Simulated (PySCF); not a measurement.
Charges calculation, with input and output: Ta2N

The run: charges calculation of Ta2N (P-3m1, 3 atoms in the cell). Method and program: Kohn-Sham DFT of a periodic cell in Gaussian orbitals, PBE, DZVP-MOLOPT-SR/GTH-PBE, no spin polarisation (PySCF 2.14.0).

The structure derives from a Materials Project entry.

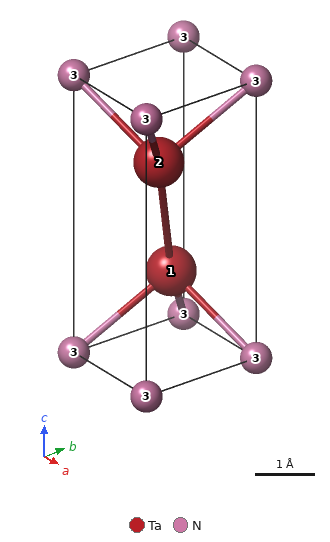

The structure (ball-and-stick view of the cell of the calculation, seen slightly off an axis; atoms are numbered from 1 in the order of the input). Near neighbours in the crystal (not all of them lie inside the picture): Ta has 3 N at 2.18 Å and 12 Ta at 2.99 to 3.11 Å; N has 6 Ta at 2.18 Å.

Key numbers

- outcome: converged
- space group (tolerance 0.01 Å): P-3m1 (164)
- electrons treated: 31
- free energy: −3442.4399 eV
- total energy: −3442.4172 eV
- Fermi energy: 19.602 eV
- gap on the k-point mesh: none (metallic)
- hardware: 2 threads of Arm Neoverse V1, 24 GiB of memory available, shared host
- wall time: 15 min (CPU time 29 min)
- peak memory: 1.4 GiB

Points of doubt noted for this run: coarse mesh. Spin–orbit coupling is left out, which matters for Ta. The cell holds an odd number of electrons but the run has no spin polarisation. The k-point mesh may be coarse for a cell of this size, so the results may not be converged.

The input
```python
import json
import numpy as np
from pyscf.pbc import gto, scf, dft, df

cell = gto.Cell()
cell.a = '''
  3.1128615060    0.0000000000    0.0000000000
 -1.5564307530    2.6958171426    0.0000000000
  0.0000000000    0.0000000000    4.8698410000'''
cell.atom = '''
Ta  -0.0000000002    1.7972114285    1.2404020710
Ta   1.5564307532    0.8986057141    3.6294389290
N    0.0000000000    0.0000000000    0.0000000000'''
cell.unit = 'A'
cell.basis = {'N': 'DZVP-MOLOPT-SR-GTH-q5', 'Ta': 'DZVP-MOLOPT-SR-GTH-q13'}
cell.pseudo = {'N': 'GTH-PBE-q5', 'Ta': 'GTH-PBE-q13'}
cell.ke_cutoff = 150  # hartree
cell.exp_to_discard = 0.05
cell.precision = 1e-08
cell.space_group_symmetry = True
cell.symmorphic = False
cell.max_memory = 4900  # MB
cell.verbose = 4
cell.build()

res = {}
kpts = cell.make_kpts([4, 4, 3], space_group_symmetry=True, time_reversal_symmetry=True)
cell.space_group_symmetry = False  # the mesh holds the operations; no search on the supercells of the integral code
mf = dft.KRKS(cell, kpts, xc='pbe')
mf = mf.multigrid_numint()
mf = mf.smearing(sigma=0.00183747, method='fermi')  # hartree
mf.conv_tol = 1e-07
mf.max_cycle = 60

mf.kernel()
res.update(converged=bool(mf.converged), e_tot=mf.e_tot, nelec=cell.nelectron, nao=cell.nao, mesh=list(map(int, cell.mesh)), a=cell.lattice_vectors().tolist(), coords=cell.atom_coords().tolist(),
           mo_energy=[np.real(x).tolist() for x in mf.mo_energy], mo_occ=[np.real(x).tolist() for x in mf.mo_occ])
res.update(e_free=mf.e_free, e_zero=mf.e_zero)
res.update(kpts=kpts.kpts_scaled_ibz.tolist(), weights=kpts.weights_ibz.tolist())
res['parts'] = {k: float(np.real(v)) for k, v in mf.scf_summary.items() if np.isscalar(v)}
json.dump(res, open('results.json', 'w'))
if not mf.converged:
    raise SystemExit('SCF not converged')

print('levels (eV)')
for i, kp in enumerate(res['kpts'][:40]):
    print('k %7.4f %7.4f %7.4f  ' % tuple(kp), ' '.join('%.3f' % (x * 27.211386) for x in res['mo_energy'][i][:21]))

mf = mf.to_khf()  # unfold to the whole mesh
kpts = mf.kpts
# Mulliken populations
dm, s = np.asarray(mf.make_rdm1()), np.asarray(mf.get_ovlp())
sites = cell.aoslice_by_atom()[:, 2:]
tot = np.einsum('kij,kji->i', dm, s).real / len(kpts)
res['mulliken'] = [cell.atom_charge(i) - tot[a0:a1].sum() for i, (a0, a1) in enumerate(sites)]
print('Mulliken charges', np.round(res['mulliken'], 5))
res['meta_lowdin'] = mf.mulliken_meta()[1].tolist()
res['done'] = True
json.dump(res, open('results.json', 'w'))
```

Launch command:
```bash
OMP_NUM_THREADS=2 python -u run.py > log
```

The program's output
```
UserWarning: Electron number 31 and spin 0 are not consistent in cell

  warnings.warn('Electron number %d and spin %d are not consistent '
Discarded 0 diffused primitive functions, 0 contracted functions

PySCF version 2.14.0

[INPUT] verbose = 4
[INPUT] num. atoms = 3
[INPUT] num. electrons = 31
[INPUT] charge = 0
[INPUT] spin (= nelec alpha-beta = 2S) = 0
[INPUT] symmetry False subgroup None
[INPUT] Mole.unit = A
[INPUT] Symbol           X                Y                Z      unit          X                Y                Z       unit  Magmom
[INPUT]  1 Ta    -0.000000000200   1.797211428500   1.240402071000 AA   -0.000000000378   3.396237387803   2.344020198533 Bohr   0.0
[INPUT]  2 Ta     1.556430753200   0.898605714100   3.629438929000 AA    2.941227855399   1.698118693618   6.858645561645 Bohr   0.0
[INPUT]  3 N      0.000000000000   0.000000000000   0.000000000000 AA    0.000000000000   0.000000000000   0.000000000000 Bohr   0.0

nuclear repulsion = -108.472771552287
number of shells = 11
number of NR pGTOs = 237
number of NR cGTOs = 65
basis = {'N': 'DZVP-MOLOPT-SR-GTH-q5', 'Ta': 'DZVP-MOLOPT-SR-GTH-q13'}
ecp = {}
lattice vectors  a1 [5.882455710, 0.000000000, 0.000000000]
                 a2 [-2.941227855, 5.094356081, 0.000000000]
                 a3 [0.000000000, 0.000000000, 9.202665760]
dimension = 3
low_dim_ft_type = None
Cell volume = 275.779
exp_to_discard = 0.05
rcut = 31.84744199325403 (nimgs = [7 7 4])
precision = 1e-08
pseudo = {'N': 'GTH-PBE-q5', 'Ta': 'GTH-PBE-q13'}
ke_cutoff = 150
    = [35 35 53] mesh (64925 PWs)
[Cell] Point group symbol:  -3m
time reversal: False
k-points in IBZ                         weights
  0:  0.000000,  0.000000,  0.000000    1/48
  1:  0.000000,  0.000000,  0.666667    2/48
  2:  0.500000,  0.500000,  0.000000    3/48
  3:  0.500000,  0.500000,  0.666667    6/48
  4:  0.750000,  0.250000,  0.000000    6/48
  5:  0.750000,  0.250000,  0.333333    6/48
  6:  0.750000,  0.250000,  0.666667    6/48
  7:  0.750000,  0.750000,  0.000000    6/48
  8:  0.750000,  0.750000,  0.666667    12/48

******** <class 'pyscf.pbc.scf.smearing.SmearingKsymAdaptedKRKS'> ********
method = SmearingKsymAdaptedKRKS
initial guess = minao
damping factor = 0
level_shift factor = 0
DIIS = <class 'pyscf.scf.diis.CDIIS'>
diis_start_cycle = 1
diis_space = 8
diis_damp = 0
SCF conv_tol = 1e-07
SCF conv_tol_grad = None
SCF max_cycles = 60
direct_scf = True
direct_scf_tol = 1e-13

******** PBC SCF flags ********
N kpts (BZ) = 48
N kpts (IBZ) = 9
Exchange divergence treatment (exxdiv) = ewald
    madelung (= occupied orbital energy shift) = 0.11866774311177833
    Total energy shift due to Ewald probe charge = -1/2 * Nelec*madelung = -1.83935001823
DF object = <pyscf.pbc.df.fft.FFTDF object>
XC functionals = pbe
small_rho_cutoff = 0
Uniform grid, mesh = [35 35 53]
Set gradient conv threshold to 0.000316228
nelec by numeric integration = 31.000000816126125
init E= -127.553127856944
    sigma = 0.00183747  Optimized mu = 0.745188582634  entropy = 0.549172288211
nelec by numeric integration = 30.99999999947301
    Total E(T) = -126.399721378297  Free energy = -126.400730465901  E0 = -126.400225922099
cycle= 1 E= -126.399721378297  delta_E= 1.15  |g|= 1.81  |ddm|= 18.1
    sigma = 0.00183747  Optimized mu = 0.701507596331  entropy = 0.438484599009
nelec by numeric integration = 30.999999999465196
    Total E(T) = -125.917225792419  Free energy = -125.918031494715  E0 = -125.917628643567
cycle= 2 E= -125.917225792419  delta_E= 0.482  |g|= 4.61  |ddm|= 16.1
    sigma = 0.00183747  Optimized mu = 0.71203842543  entropy = 0.358045440949
nelec by numeric integration = 30.999999999590713
    Total E(T) = -126.457545817472  Free energy = -126.458203715228  E0 = -126.45787476635
cycle= 3 E= -126.457545817472  delta_E= -0.54  |g|= 1.42  |ddm|= 7.68
    sigma = 0.00183747  Optimized mu = 0.719471723704  entropy = 0.508662361502
nelec by numeric integration = 30.99999999946768
    Total E(T) = -126.504486461986  Free energy = -126.505421113816  E0 = -126.504953787901
cycle= 4 E= -126.504486461986  delta_E= -0.0469  |g|= 0.25  |ddm|= 3.99
    sigma = 0.00183747  Optimized mu = 0.72147142729  entropy = 0.445764047829
nelec by numeric integration = 30.999999999509907
    Total E(T) = -126.506184411922  Free energy = -126.507003489987  E0 = -126.506593950954
cycle= 5 E= -126.506184411922  delta_E= -0.0017  |g|= 0.0873  |ddm|= 0.934
    sigma = 0.00183747  Optimized mu = 0.720361012787  entropy = 0.455026032151
nelec by numeric integration = 30.99999999950102
    Total E(T) = -126.506494383178  Free energy = -126.507330479861  E0 = -126.50691243152
cycle= 6 E= -126.506494383178  delta_E= -0.00031  |g|= 0.00658  |ddm|= 0.263
    sigma = 0.00183747  Optimized mu = 0.720357323379  entropy = 0.45416739791
nelec by numeric integration = 30.99999999950124
    Total E(T) = -126.506497035756  Free energy = -126.507331554724  E0 = -126.50691429524
cycle= 7 E= -126.506497035756  delta_E= -2.65e-06  |g|= 0.000375  |ddm|= 0.0132
    sigma = 0.00183747  Optimized mu = 0.720355436099  entropy = 0.454212551933
nelec by numeric integration = 30.99999999950118
    Total E(T) = -126.506496958277  Free energy = -126.507331560215  E0 = -126.506914259246
cycle= 8 E= -126.506496958277  delta_E= 7.75e-08  |g|= 7.41e-05  |ddm|= 0.00196
    sigma = 0.00183747  Optimized mu = 0.720355083905  entropy = 0.454188323144
```

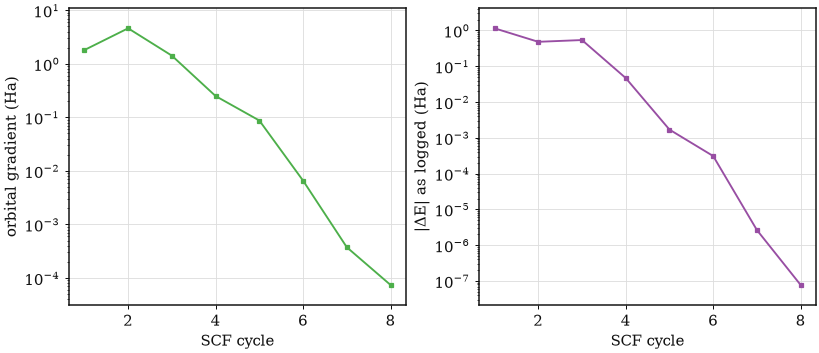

Convergence of the self-consistent field: orbital gradient and size of the energy change against the SCF cycle. The residual comes down, with one marked jump up, by a factor of about 2.5, at step 2.

```
nelec by numeric integration = 30.99999999950121
    Total E(T) = -126.506497001815  Free energy = -126.507331559233  E0 = -126.506914280524
Extra cycle  E= -126.506497001815  delta_E= -4.35e-08  |g|= 0.000224  |ddm|= 0.000646
converged SCF energy = -126.506497001815
levels (eV)
k  0.0000  0.0000  0.0000   -49.030 -48.953 -16.302 -15.604 -15.604 -15.479 -15.479 -15.352 2.159 11.166 13.498 13.498 14.556 18.931 19.349 19.349 19.776 19.869 19.869 20.722 20.722
k  0.0000  0.0000  0.6667   -49.011 -48.973 -16.079 -15.602 -15.574 -15.574 -15.509 -15.509 2.326 10.682 13.372 13.372 15.765 17.651 18.635 18.635 20.998 20.998 21.038 21.935 21.935
k  0.5000  0.5000  0.0000   -48.969 -48.944 -16.218 -16.022 -15.883 -15.796 -15.583 -15.552 2.983 11.104 13.039 13.206 15.025 16.905 18.136 21.367 21.443 23.307 23.567 23.822 23.825
k  0.5000  0.5000  0.6667   -48.963 -48.950 -16.280 -16.168 -15.736 -15.695 -15.614 -15.550 2.951 11.110 12.920 13.389 15.866 17.199 17.649 19.793 20.560 22.862 23.146 23.656 24.182
k  0.7500  0.2500  0.0000   -49.003 -48.946 -16.137 -15.907 -15.765 -15.706 -15.511 -15.427 2.645 11.627 12.349 13.429 15.795 16.761 17.840 19.708 20.649 20.975 21.423 22.847 23.722
k  0.7500  0.2500  0.3333   -48.989 -48.960 -16.074 -15.929 -15.739 -15.664 -15.554 -15.501 2.697 11.458 12.489 13.367 16.264 16.534 17.923 20.251 20.495 21.179 21.445 22.470 23.137
k  0.7500  0.2500  0.6667   -48.989 -48.960 -16.115 -15.883 -15.728 -15.651 -15.567 -15.515 2.655 11.953 12.339 13.527 15.573 16.986 17.898 19.345 19.591 20.893 22.016 22.599 22.947
k  0.7500  0.7500  0.0000   -48.969 -48.944 -16.110 -15.988 -15.886 -15.813 -15.691 -15.577 2.981 11.667 12.813 13.144 16.100 16.447 17.072 20.435 21.813 22.322 22.333 23.314 24.386
k  0.7500  0.7500  0.6667   -48.963 -48.950 -16.151 -16.105 -15.879 -15.785 -15.625 -15.511 2.985 11.742 12.482 13.078 16.756 16.907 17.425 19.486 20.485 21.689 23.280 23.653 24.131
Mulliken charges [ 0.24309  0.24309 -0.48618]
 ** Mulliken pop on meta-lowdin orthogonal AOs **
 ** Mulliken pop  **
pop of  0 Ta 5s           1.99995
pop of  0 Ta 6s           0.76799
pop of  0 Ta 7s           0.00648
pop of  0 Ta 5px          1.99978
pop of  0 Ta 5py          1.99978
pop of  0 Ta 5pz          1.99974
pop of  0 Ta 6px          0.01956
pop of  0 Ta 6py          0.01956
pop of  0 Ta 6pz          0.01828
pop of  0 Ta 5dxy         0.75033
pop of  0 Ta 5dyz         0.72270
pop of  0 Ta 5dz^2        0.84863
pop of  0 Ta 5dxz         0.72270
pop of  0 Ta 5dx2-y2      0.75033
pop of  0 Ta 6dxy         0.00730
pop of  0 Ta 6dyz         0.00773
pop of  0 Ta 6dz^2        0.01022
pop of  0 Ta 6dxz         0.00773
pop of  0 Ta 6dx2-y2      0.00730
pop of  0 Ta 5f-3         0.00302
pop of  0 Ta 5f-2         0.00264
pop of  0 Ta 5f-1         0.00218
pop of  0 Ta 5f+0         0.00313
pop of  0 Ta 5f+1         0.00218
pop of  0 Ta 5f+2         0.00264
pop of  0 Ta 5f+3         0.00165
pop of  1 Ta 5s           1.99995
pop of  1 Ta 6s           0.76799
pop of  1 Ta 7s           0.00648
pop of  1 Ta 5px          1.99978
pop of  1 Ta 5py          1.99978
pop of  1 Ta 5pz          1.99974
pop of  1 Ta 6px          0.01956
pop of  1 Ta 6py          0.01956
pop of  1 Ta 6pz          0.01828
pop of  1 Ta 5dxy         0.75033
pop of  1 Ta 5dyz         0.72270
pop of  1 Ta 5dz^2        0.84863
pop of  1 Ta 5dxz         0.72270
pop of  1 Ta 5dx2-y2      0.75033
pop of  1 Ta 6dxy         0.00730
pop of  1 Ta 6dyz         0.00773
pop of  1 Ta 6dz^2        0.01022
pop of  1 Ta 6dxz         0.00773
pop of  1 Ta 6dx2-y2      0.00730
pop of  1 Ta 5f-3         0.00302
pop of  1 Ta 5f-2         0.00264
pop of  1 Ta 5f-1         0.00218
pop of  1 Ta 5f+0         0.00313
pop of  1 Ta 5f+1         0.00218
pop of  1 Ta 5f+2         0.00264
pop of  1 Ta 5f+3         0.00165
pop of  2 N 2s            1.53398
pop of  2 N 3s            0.00720
pop of  2 N 2px           1.35562
pop of  2 N 2py           1.35562
pop of  2 N 2pz           1.33262
pop of  2 N 3px           0.01247
pop of  2 N 3py           0.01247
pop of  2 N 3pz           0.01073
pop of  2 N 3dxy          0.00267
pop of  2 N 3dyz          0.00160
pop of  2 N 3dz^2         0.00357
pop of  2 N 3dxz          0.00160
pop of  2 N 3dx2-y2       0.00267
 ** Mulliken atomic charges  **
charge of    0Ta =      0.31642
charge of    1Ta =      0.31642
charge of    2N =     -0.63284
```
